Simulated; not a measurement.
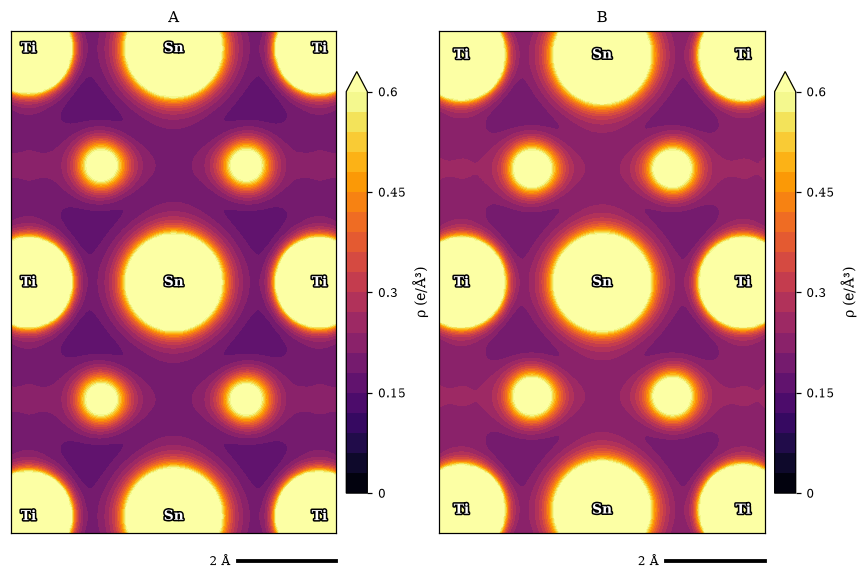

Ti3Sn. The valence pseudo-density of two cells that differ in size, on the (100) plane of each (indices in the axes of the calculation cell), at one length scale and on one colour scale; one has 16.3 and the other 17.9 Å³ an atom.

Computed with DFT PBEsol, scalar-relativistic, plane waves, PAW.

In a PAW calculation such maps are meaningful between the atoms, not at the nuclei.

### Which is the denser cell? Describe the effect of the change.

Panel B is the smaller cell, by 9 % in volume. From the larger cell to the smaller, one Ti–Sn contact goes from 2.95 to 2.86 Å, and the density at its midpoint from 0.22 to 0.25 e/Å³; the pressure goes from −3.5 to 9 GPa.

Time and hardware: of two timed runs behind this (PBEsol fixed-volume relaxation), the shorter took 17 s of wall time and the longer 18 s, on 2 threads of Intel Xeon Platinum 8559C (Emerald Rapids). Shared hosts; development build.
